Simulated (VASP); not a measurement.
Core levels calculation, with input and output: NbAs (part 2 of 3)

NbAs (I4₁md, 16 atoms in the cell); Kohn-Sham DFT of a periodic cell, PBEsol, VASP PAW PBE potentials, recommended, no spin polarisation (VASP 6.6.1); cutoff 300 eV, 5×5×12 k-mesh, methfessel-paxton of 0.1 eV. The structure derives from an entry of the Crystallography Open Database.

Geometry of the input (Å; fractional positions):
```
-3.4517  3.4517  11.6800
3.4517  -3.4517  11.6800
1.7259  1.7259  -5.8400
As 0.2080  0.2080  -0.0000
As 0.2080  0.7080  0.0000
As 0.7080  0.2080  0.0000
As 0.7080  0.7080  -0.0000
As 0.0830  0.3330  0.5000
As 0.0830  0.8330  0.5000
As 0.5830  0.3330  0.5000
As 0.5830  0.8330  0.5000
Nb 0.0000  0.0000  0.0000
Nb 1.0000  0.5000  1.0000
Nb 0.5000  0.0000  -0.0000
Nb 0.5000  0.5000  0.0000
Nb 0.3750  0.1250  0.5000
Nb 0.3750  0.6250  0.5000
Nb 0.8750  0.1250  0.5000
Nb 0.8750  0.6250  0.5000
```

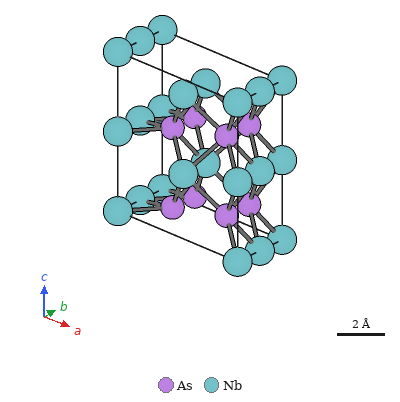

The structure (ball-and-stick view of the reduced cell, seen slightly off an axis). An atom can appear more than once, as a periodic image.

**Parts of OUTCAR, continued**
```
     76      10.6756     -0.00000
     77      10.7484     -0.00000
     78      10.8705     -0.00000
     79      11.6217     -0.00000
     80      11.6961     -0.00000
     81      11.7667     -0.00000
     82      11.8201      0.00000
     83      11.9444      0.00000
     84      11.9761      0.00000

 k-point     2 :       0.2000   -0.0000    0.0000
  band No.  band energies     occupation
      1     -45.4112      2.00000
      2     -45.3987      2.00000
      3     -45.3937      2.00000
      4     -45.3839      2.00000
      5     -45.3815      2.00000
      6     -45.3783      2.00000
      7     -45.3292      2.00000
      8     -45.3188      2.00000
      9     -21.8089      2.00000
     10     -21.7766      2.00000
     11     -21.7715      2.00000
     12     -21.6928      2.00000
     13     -21.6591      2.00000
     14     -21.6230      2.00000
     15     -21.6086      2.00000
     16     -21.5952      2.00000
     17     -21.5860      2.00000
     18     -21.5687      2.00000
     19     -21.5576      2.00000
     20     -21.5498      2.00000
     21     -21.5422      2.00000
     22     -21.5223      2.00000
     23     -21.5082      2.00000
     24     -21.4565      2.00000
     25     -21.4477      2.00000
     26     -21.4257      2.00000
     27     -21.4140      2.00000
     28     -21.3963      2.00000
     29     -21.3736      2.00000
     30     -21.3711      2.00000
     31     -21.3518      2.00000
     32     -21.3403      2.00000
     33      -4.8153      2.00000
     34      -3.0332      2.00000
     35      -1.8840      2.00000
     36      -1.5435      2.00000
     37      -1.3326      2.00000
     38      -1.3227      2.00000
     39      -1.2869      2.00000
     40      -1.2107      2.00000
     41       3.1515      2.00000
     42       3.2147      2.00000
     43       3.3045      2.00000
     44       3.8302      2.00000
     45       4.1085      2.00000
     46       4.2297      2.00000
     47       4.5328      2.00000
     48       4.6695      2.00000
     49       5.0839      2.00000
     50       5.7197      2.00000
     51       5.7495      2.00000
     52       6.2182      2.00000
     53       6.3602      2.00000
     54       6.4291      2.00000
     55       6.6531      2.00000
     56       6.6832      2.00000
     57       7.0497      2.00000
     58       7.1118      2.00000
     59       7.2879      2.00000
     60       7.3292      2.00000
     61       7.3590      2.00000
     62       7.4947      2.00000
     63       7.6857      2.00000
     64       7.7764      2.00000
     65       8.0281      2.00000
     66       8.1441      2.00000
     67       8.2351      2.00000
     68       8.3193      2.00000
     69       8.6961      2.00000
     70       8.9752      2.00000
     71       9.0588      2.00000
     72       9.3852      2.00000
     73       9.6095      2.02313
     74      10.0976     -0.00019
     75      10.1580     -0.00000
     76      10.6804     -0.00000
     77      10.7194     -0.00000
     78      10.7316     -0.00000
     79      11.3340     -0.00000
     80      11.5311     -0.00000
     81      11.7007     -0.00000
     82      11.7349     -0.00000
     83      11.8094      0.00000
     84      11.8914      0.00000

 k-point     3 :       0.0000   -0.2000   -0.0000
  band No.  band energies     occupation
      1     -45.4114      2.00000
      2     -45.3988      2.00000
      3     -45.3933      2.00000
      4     -45.3844      2.00000
      5     -45.3809      2.00000
      6     -45.3783      2.00000
      7     -45.3302      2.00000
      8     -45.3180      2.00000
      9     -21.8019      2.00000
     10     -21.7847      2.00000
     11     -21.7504      2.00000
     12     -21.7130      2.00000
     13     -21.6608      2.00000
     14     -21.6315      2.00000
     15     -21.6233      2.00000
     16     -21.5876      2.00000
     17     -21.5860      2.00000
     18     -21.5802      2.00000
     19     -21.5727      2.00000
     20     -21.5350      2.00000
     21     -21.5270      2.00000
     22     -21.5228      2.00000
     23     -21.4958      2.00000
     24     -21.4533      2.00000
     25     -21.4311      2.00000
     26     -21.4206      2.00000
     27     -21.4032      2.00000
     28     -21.4001      2.00000
     29     -21.3859      2.00000
     30     -21.3796      2.00000
     31     -21.3620      2.00000
     32     -21.3391      2.00000
     33      -4.8175      2.00000
     34      -3.0327      2.00000
     35      -1.8765      2.00000
     36      -1.5486      2.00000
     37      -1.3314      2.00000
     38      -1.3229      2.00000
     39      -1.2875      2.00000
     40      -1.2090      2.00000
     41       3.0687      2.00000
     42       3.1596      2.00000
     43       3.5123      2.00000
     44       3.8237      2.00000
     45       3.9964      2.00000
     46       4.1916      2.00000
     47       4.3950      2.00000
     48       4.9044      2.00000
     49       5.1416      2.00000
     50       5.6650      2.00000
     51       5.9493      2.00000
     52       6.1994      2.00000
     53       6.2379      2.00000
     54       6.4440      2.00000
     55       6.5887      2.00000
     56       6.7001      2.00000
     57       7.0191      2.00000
     58       7.0318      2.00000
     59       7.1814      2.00000
     60       7.3927      2.00000
     61       7.4462      2.00000
     62       7.4949      2.00000
     63       7.6734      2.00000
     64       7.7650      2.00000
     65       8.1029      2.00000
     66       8.1205      2.00000
     67       8.2546      2.00000
     68       8.3003      2.00000
     69       8.6917      2.00000
     70       8.9640      2.00000
     71       9.0720      2.00000
     72       9.3140      2.00000
     73       9.6112      2.02431
     74      10.1116     -0.00008
     75      10.2135     -0.00000
     76      10.6317     -0.00000
     77      10.7000     -0.00000
     78      10.7701     -0.00000
     79      11.2304     -0.00000
     80      11.5186     -0.00000
     81      11.6151     -0.00000
     82      11.7504     -0.00000
     83      11.8940      0.00000
     84      11.9297      0.00000

 k-point     4 :       0.4000   -0.0000    0.0000
  band No.  band energies     occupation
      1     -45.4074      2.00000
      2     -45.4019      2.00000
      3     -45.3918      2.00000
      4     -45.3859      2.00000
      5     -45.3815      2.00000
      6     -45.3789      2.00000
      7     -45.3270      2.00000
      8     -45.3210      2.00000
      9     -21.7974      2.00000
     10     -21.7837      2.00000
     11     -21.7247      2.00000
     12     -21.6646      2.00000
     13     -21.6476      2.00000
     14     -21.6283      2.00000
     15     -21.5991      2.00000
     16     -21.5933      2.00000
     17     -21.5779      2.00000
     18     -21.5753      2.00000
     19     -21.5611      2.00000
     20     -21.5580      2.00000
     21     -21.5460      2.00000
     22     -21.5297      2.00000
     23     -21.5061      2.00000
     24     -21.4967      2.00000
     25     -21.4738      2.00000
     26     -21.4582      2.00000
     27     -21.4067      2.00000
     28     -21.3953      2.00000
     29     -21.3656      2.00000
     30     -21.3606      2.00000
     31     -21.3570      2.00000
     32     -21.3465      2.00000
     33      -4.7457      2.00000
     34      -2.8958      2.00000
     35      -2.2707      2.00000
     36      -1.4989      2.00000
     37      -1.3922      2.00000
     38      -1.2724      2.00000
     39      -1.2605      2.00000
     40      -1.2160      2.00000
     41       3.3374      2.00000
     42       3.4045      2.00000
     43       3.5518      2.00000
     44       3.8382      2.00000
     45       4.1089      2.00000
     46       4.3960      2.00000
     47       4.7009      2.00000
     48       4.9874      2.00000
     49       5.1503      2.00000
     50       5.5857      2.00000
     51       5.6855      2.00000
     52       5.8529      2.00000
     53       6.1004      2.00000
     54       6.2476      2.00000
     55       6.5315      2.00000
     56       6.7306      2.00000
     57       6.8281      2.00000
     58       6.9461      2.00000
     59       7.0242      2.00000
     60       7.1474      2.00000
     61       7.4622      2.00000
     62       7.6895      2.00000
     63       7.7936      2.00000
     64       7.8704      2.00000
     65       7.8781      2.00000
     66       8.0167      2.00000
     67       8.4979      2.00000
     68       8.5803      2.00000
     69       8.6889      2.00000
     70       8.7423      2.00000
     71       8.8798      2.00000
     72       9.1597      2.00000
     73       9.6940      2.05672
     74       9.8964     -0.04798
     75      10.4095     -0.00000
     76      10.5214     -0.00000
     77      10.6226     -0.00000
     78      10.9003     -0.00000
     79      10.9733     -0.00000
     80      11.1420     -0.00000
     81      11.4260     -0.00000
     82      11.6558     -0.00000
     83      11.7898     -0.00000
     84      11.8289      0.00000

 k-point     5 :       0.0000   -0.4000   -0.0000
  band No.  band energies     occupation
      1     -45.4082      2.00000
      2     -45.4015      2.00000
      3     -45.3909      2.00000
      4     -45.3863      2.00000
      5     -45.3822      2.00000
      6     -45.3779      2.00000
      7     -45.3304      2.00000
      8     -45.3182      2.00000
      9     -21.7944      2.00000
     10     -21.7386      2.00000
     11     -21.7169      2.00000
     12     -21.7012      2.00000
     13     -21.6771      2.00000
     14     -21.6425      2.00000
     15     -21.6273      2.00000
     16     -21.6143      2.00000
     17     -21.6024      2.00000
     18     -21.5898      2.00000
     19     -21.5747      2.00000
     20     -21.5160      2.00000
     21     -21.5115      2.00000
     22     -21.5058      2.00000
     23     -21.4965      2.00000
     24     -21.4604      2.00000
     25     -21.4395      2.00000
     26     -21.4325      2.00000
     27     -21.4195      2.00000
     28     -21.4112      2.00000
     29     -21.3884      2.00000
     30     -21.3781      2.00000
     31     -21.3719      2.00000
     32     -21.3426      2.00000
     33      -4.7520      2.00000
     34      -2.8931      2.00000
     35      -2.2626      2.00000
     36      -1.5018      2.00000
     37      -1.3872      2.00000
     38      -1.2716      2.00000
     39      -1.2619      2.00000
     40      -1.2143      2.00000
     41       3.1896      2.00000
     42       3.3143      2.00000
     43       3.8143      2.00000
     44       3.8745      2.00000
     45       4.0410      2.00000
     46       4.3112      2.00000
     47       4.5664      2.00000
     48       5.1761      2.00000
     49       5.3678      2.00000
     50       5.6035      2.00000
     51       5.8207      2.00000
     52       5.9131      2.00000
     53       6.1470      2.00000
     54       6.2578      2.00000
     55       6.3450      2.00000
     56       6.4946      2.00000
     57       6.7403      2.00000
     58       6.9085      2.00000
     59       6.9762      2.00000
     60       7.0863      2.00000
     61       7.6270      2.00000
     62       7.6525      2.00000
     63       7.8026      2.00000
     64       7.8760      2.00000
     65       7.9102      2.00000
     66       7.9951      2.00000
     67       8.5118      2.00000
     68       8.5762      2.00000
     69       8.6926      2.00000
     70       8.7339      2.00000
     71       8.8925      2.00000
     72       9.1432      2.00000
     73       9.7000      2.04454
     74       9.9033     -0.06038
     75      10.4249     -0.00000
     76      10.4810     -0.00000
     77      10.5780     -0.00000
     78      10.8247     -0.00000
     79      10.9171     -0.00000
     80      11.0422     -0.00000
     81      11.4720     -0.00000
     82      11.7547     -0.00000
     83      11.8140      0.00000
     84      11.8525      0.00000

 [... the levels of 18 k-points are left out ...]

 k-point    24 :       0.4000    0.2000    0.0833
  band No.  band energies     occupation
      1     -45.4032      2.00000
      2     -45.3990      2.00000
      3     -45.3939      2.00000
      4     -45.3901      2.00000
      5     -45.3822      2.00000
      6     -45.3783      2.00000
      7     -45.3272      2.00000
      8     -45.3215      2.00000
      9     -21.7376      2.00000
     10     -21.7262      2.00000
     11     -21.7094      2.00000
     12     -21.6708      2.00000
     13     -21.6514      2.00000
     14     -21.6424      2.00000
     15     -21.6357      2.00000
     16     -21.6091      2.00000
     17     -21.5855      2.00000
     18     -21.5752      2.00000
     19     -21.5569      2.00000
     20     -21.5383      2.00000
     21     -21.5300      2.00000
     22     -21.5223      2.00000
     23     -21.5010      2.00000
     24     -21.4970      2.00000
     25     -21.4848      2.00000
     26     -21.4649      2.00000
     27     -21.4261      2.00000
     28     -21.4174      2.00000
     29     -21.4037      2.00000
     30     -21.3769      2.00000
     31     -21.3518      2.00000
     32     -21.3461      2.00000
     33      -4.6921      2.00000
     34      -2.5900      2.00000
     35      -2.2384      2.00000
     36      -1.9370      2.00000
     37      -1.6544      2.00000
     38      -1.3404      2.00000
     39      -1.1873      2.00000
     40      -1.1232      2.00000
     41       3.6409      2.00000
     42       3.7454      2.00000
     43       4.0377      2.00000
     44       4.2965      2.00000
     45       4.4461      2.00000
     46       4.6384      2.00000
     47       4.7537      2.00000
     48       5.0545      2.00000
     49       5.2626      2.00000
     50       5.4694      2.00000
     51       5.5283      2.00000
     52       5.7060      2.00000
     53       5.8499      2.00000
     54       6.0008      2.00000
     55       6.1422      2.00000
     56       6.3141      2.00000
     57       6.3851      2.00000
     58       6.5736      2.00000
     59       6.6624      2.00000
     60       6.8001      2.00000
     61       7.0682      2.00000
     62       7.3148      2.00000
     63       7.5965      2.00000
     64       7.7737      2.00000
     65       8.3979      2.00000
     66       8.5690      2.00000
     67       8.6637      2.00000
     68       8.7184      2.00000
     69       8.7824      2.00000
     70       8.8838      2.00000
     71       8.8931      2.00000
     72       8.9483      2.00000
     73       9.7612      1.57165
     74       9.9239     -0.07046
     75      10.0560     -0.00157
     76      10.1708     -0.00000
     77      10.3984     -0.00000
     78      10.6493     -0.00000
     79      10.9075     -0.00000
     80      11.0551     -0.00000
     81      11.2419     -0.00000
     82      11.3623     -0.00000
     83      11.4988     -0.00000
     84      11.6686     -0.00000

 [... further k-points ...]

 [bands above 84 left out]

------------------------ aborting loop because EDIFF is reached ----------------------------------------

  FORCE on cell =-STRESS in cart. coord.  units (eV):
  Direction    XX          YY          ZZ          XY          YZ          ZX
  --------------------------------------------------------------------------------------
  -------------------------------------------------------------------------------------
  Total       -5.4090276     -5.9762463     -3.6192694     -0.0458773      0.0139301      0.0125002
  in kB      -31.1380104    -34.4033035    -20.8349553     -0.2641006      0.0801912      0.0719597
  external PRESSURE =     -28.7920897 kB  Pullay stress =       0.0000000 kB

 VOLUME and BASIS-vectors are now :
 -----------------------------------------------------------------------------
  energy-cutoff  :      300.00
  volume of cell :      278.32
      direct lattice vectors                 reciprocal lattice vectors
    -3.451700000  3.451700000 11.680000000     0.000000000  0.144856158  0.042808219
     3.451700000 -3.451700000 11.680000000     0.144856158  0.000000000  0.042808219
     1.725850000  1.725850000 -5.840000000     0.289712316  0.289712316  0.000000000

 POSITION                                       TOTAL-FORCE (eV/Angst)
 -----------------------------------------------------------------------------------
      0.00000      0.00000      4.85888        -0.002190     -0.005086      0.290026
      1.72585     -1.72585     10.69888         0.007129     -0.005083      0.290617
     -1.72585      1.72585     10.69888        -0.001753      0.007089      0.305575
      0.00000      0.00000     16.53888         0.004116      0.007604      0.308280
      1.72585      0.00000      1.93888         0.013063     -0.039360      0.333104
      3.45170     -1.72585      7.77888        -0.010172     -0.004112      0.270783
     -0.00000      1.72585      7.77888         0.004684      0.043075      0.387815
      1.72585     -0.00000     13.61888        -0.002160      0.006370      0.327234
      0.00000      0.00000      0.00000         0.045671      0.007589     -0.309773
      1.72585     -1.72585      5.84000        -0.046480      0.004383     -0.319445
     -1.72585      1.72585      5.84000         0.048718     -0.009662     -0.280377
      0.00000      0.00000     11.68000        -0.051490     -0.010217     -0.320346
      0.00000      1.72585      2.92000         0.009694     -0.064802     -0.323143
      1.72585     -0.00000      8.76000        -0.014207      0.019965     -0.327308
     -1.72585      3.45170      8.76000        -0.011697      0.063355     -0.317558
     -0.00000      1.72585     14.60000         0.007074     -0.021106     -0.315484
 -----------------------------------------------------------------------------------
    total drift:                               -0.000015      0.000009     -0.000103

  FREE ENERGIE OF THE ION-ELECTRON SYSTEM (eV)
  ---------------------------------------------------
  free  energy   TOTEN  =      -175.9542440918 eV

  energy  without entropy=     -175.9494484939  energy(sigma->0) =     -175.95264556
```

**CONTCAR**
```
NbAs
   1.00000000000000
    -3.4517000000000002    3.4517000000000002   11.6799999999999997
     3.4517000000000002   -3.4517000000000002   11.6799999999999997
     1.7258500000000001    1.7258500000000001   -5.8399999999999999
  As              As              Nb
     1     7     8
Direct
     0.2079999999999984    0.2079999999999984    0.0000000000000000
     0.2079999999999984    0.7079999999999984    0.0000000000000000
     0.7079999999999984    0.2079999999999984    0.0000000000000000
     0.7079999999999984    0.7079999999999984    0.0000000000000000
     0.0829999999999984    0.3329999999999984    0.5000000000000000
     0.0829999999999984    0.8329999999999984    0.5000000000000000
     0.5829999999999984    0.3329999999999984    0.5000000000000000
     0.5829999999999984    0.8329999999999984    0.5000000000000000
     0.0000000000000000    0.0000000000000000    0.0000000000000000
     0.0000000000000000    0.5000000000000000    0.0000000000000000
     0.5000000000000000    0.0000000000000000    0.0000000000000000
     0.5000000000000000    0.5000000000000000    0.0000000000000000
     0.3750000000000000    0.1250000000000000    0.5000000000000000
     0.3750000000000000    0.6250000000000000    0.5000000000000000
     0.8750000000000000    0.1250000000000000    0.5000000000000000
     0.8750000000000000    0.6250000000000000    0.5000000000000000

  0.00000000E+00  0.00000000E+00  0.00000000E+00
  0.00000000E+00  0.00000000E+00  0.00000000E+00
  0.00000000E+00  0.00000000E+00  0.00000000E+00
  0.00000000E+00  0.00000000E+00  0.00000000E+00
  0.00000000E+00  0.00000000E+00  0.00000000E+00
  0.00000000E+00  0.00000000E+00  0.00000000E+00
  0.00000000E+00  0.00000000E+00  0.00000000E+00
  0.00000000E+00  0.00000000E+00  0.00000000E+00
  0.00000000E+00  0.00000000E+00  0.00000000E+00
  0.00000000E+00  0.00000000E+00  0.00000000E+00
  0.00000000E+00  0.00000000E+00  0.00000000E+00
  0.00000000E+00  0.00000000E+00  0.00000000E+00
  0.00000000E+00  0.00000000E+00  0.00000000E+00
  0.00000000E+00  0.00000000E+00  0.00000000E+00
  0.00000000E+00  0.00000000E+00  0.00000000E+00
  0.00000000E+00  0.00000000E+00  0.00000000E+00
```

Timing: the VASP run behind this (16 atoms in its input) took 25 min (wall time) on 4 MPI ranks of Intel Xeon Platinum 8259CL (Skylake/Cascade Lake). Command: `mpirun -np 4 vasp_std > vasp.out`. The host was shared with other jobs.
